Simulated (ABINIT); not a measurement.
The calculation's input:

```
# Pseudopotentials
pp_dirpath "./"
pseudos "Cd.GGA_PBE-JTH.xml, O.GGA_PBE-JTH.xml"

# Structure
acell 6.2789831012 6.2789831012 6.2789831012
rprim
     0.0000000000     0.7071067812     0.7071067812
     0.7071067812     0.0000000000     0.7071067812
     0.7071067812     0.7071067812     0.0000000000
ntypat 2
znucl 48 8
natom 2
typat 1 2
xred
     0.0000000000     0.0000000000     0.0000000000
     0.5000000000     0.5000000000     0.5000000000

# Plane-wave basis
ecut 28.0
pawecutdg 50.0

# k points
kptopt 1
ngkpt 4 4 4
nshiftk 1
shiftk 0.0 0.0 0.0

# Exchange and correlation
ixc -497498
usekden 1
pawxcdev 0

# Bands and occupations
nband 13
occopt 3
tsmear 0.05 eV

# SCF cycle
nstep 100
tolvrs 1.0e-7

# Output
iomode 3
prtwf 0
prteig 0
prtebands 0
enunit 1
prtden 1
prtvha 1
prtvclmb 1
prtpot 1
```

Launched as:

```sh
abinit run.abi > log 2>&1
```

Below, planes, directions and counts refer to the conventional cell (a = 4.70 Å, b = 4.70 Å, c = 4.70 Å, α = 90.00°, β = 90.00°, γ = 90.00°).

Space group Fm-3m.

The calculation used ABINIT, Kohn-Sham DFT of a periodic cell, r2SCAN, JTH PAW PBE v2.0.

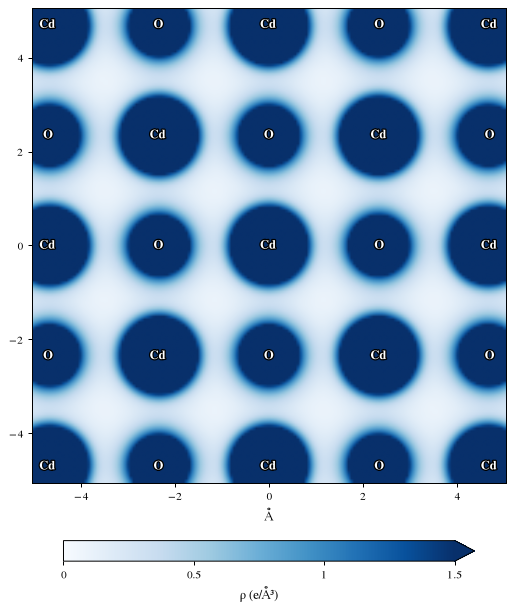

CdO. Valence pseudo-density on the (100) plane of the conventional cell.

Q: Interpret the plot.

A: The plane passes through Cd and O nuclei.
Cd–O (2.35 Å): ρ at the midpoint is about 0.33 e/Å³.
Between the atoms the lowest density in this plane is 0.09 e/Å³.

The r2SCAN single point behind this (2 atoms in its input) took 63 s on one thread of Arm Neoverse V1. The host was shared, so the time is rough.
